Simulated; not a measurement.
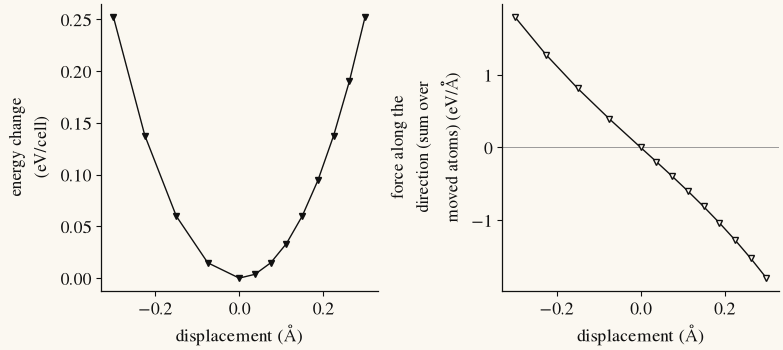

The picture above shows the energy change and force along the direction (sum over moved atoms) against displacement for CdS, space group F-43m (No. 216).

The given structure:
```
CELL_PARAMETERS angstrom
0.00000 2.91000 2.91000
2.91000 0.00000 2.91000
2.91000 2.91000 0.00000
ATOMIC_POSITIONS crystal
Cd 0.00000 0.00000 0.00000
S 0.75000 0.75000 0.75000
```

Computed with an electronic-structure code: all atoms of one element of a crystal moved along a line, all else fixed, by plane-wave density functional theory with PAW datasets, free energies less that of the undisturbed cell; scalar-relativistic. Level: PBE, no spin polarisation.

- wave cutoff: 420 eV
- k mesh: 8×8×8
- occupations: Gaussian
- smearing width: 0.05 eV
- k shift: (0, 0, 0) (mesh steps)
- start: as given
- moved element: S
- direction: (0, −0.7071, −0.7071) (Cartesian unit vector)

The points at displacement −0.225, −0.075, 0.15 and 0.3 follow from computed ones by symmetry.

Does the undistorted structure sit at the bottom of the curve?

Yes: the energy rises on both sides of the starting structure, which is therefore a minimum along this path.

Read off the course of the force along the direction (sum over moved atoms).

It falls from 1.80 eV/Å at displacement −0.3000 Å to −1.80 eV/Å at 0.3000 Å, and changes sign near 0.000 Å.

What does the calculation give for the harmonic force constant k (E = k x²/2 near the start)?

5.23 eV/Å².

Keep in mind: reference crystal is not relaxed.

Run times: 9 of the runs behind this (PBE single point; inputs of 2 atoms) took 2.9 to 14 s of wall time each (median 9.8 s), on one thread of Arm Neoverse V1. Launch command: `dft run input.yaml --threads 1 --pin off --max-ram 2560MiB --backend cpu --events-out ev --progress --plain --runs-dir out`. The hosts were shared, and the program was a development build.
